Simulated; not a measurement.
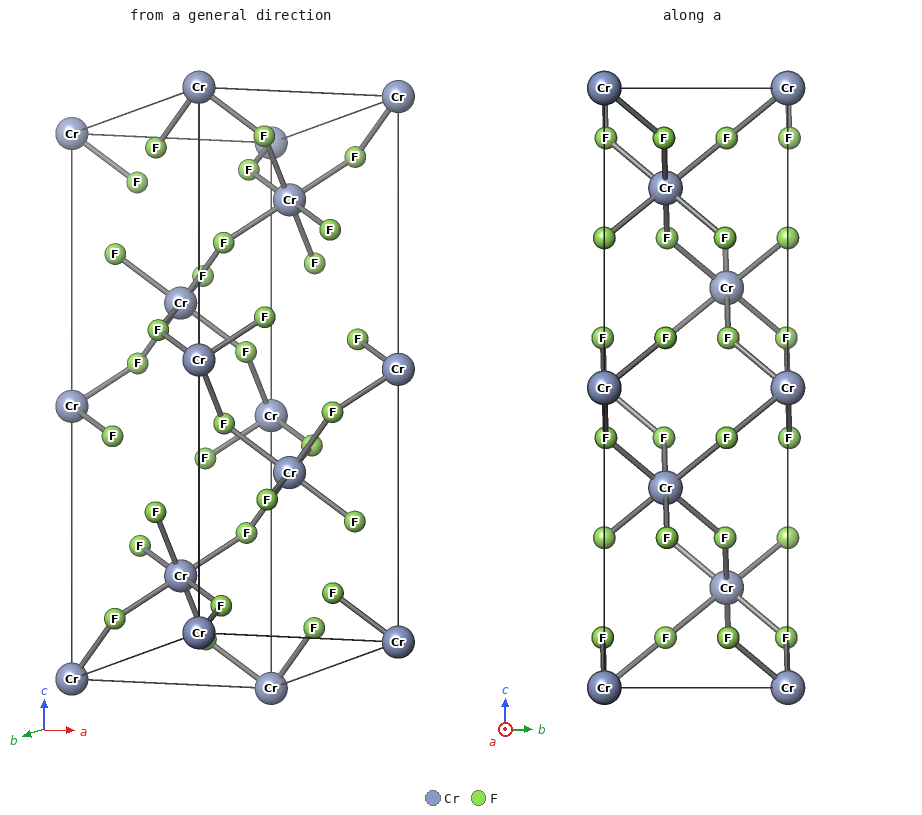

Crystal structure, ball-and-stick style, seen from a general direction and along the a axis. The parallelepiped is the conventional unit cell.

**Formula?**

CrF₃. The cell holds 6 Cr, 18 F, counting shared atoms by their share.

**To which lattice type does it belong?**

Rhombohedral (trigonal R) lattice; the crystal system is trigonal.

**How many neighbours does Cr have, and of what kind?**

Six F in an octahedral arrangement.

Shown is a measured structure from the Crystallography Open Database, scaled to 99.6 % of the listed volume, as it stood before any relaxation. An electronic-structure calculation with the program was run on it.

At this level of theory the cell isn't at rest (compressed, at 8 GPa), so its distances can differ from those at equilibrium, the more so the softer the solid.

Timing: the run behind this (8 atoms in its input) needed 68 s on one thread (processor not recorded). The program was a development build.
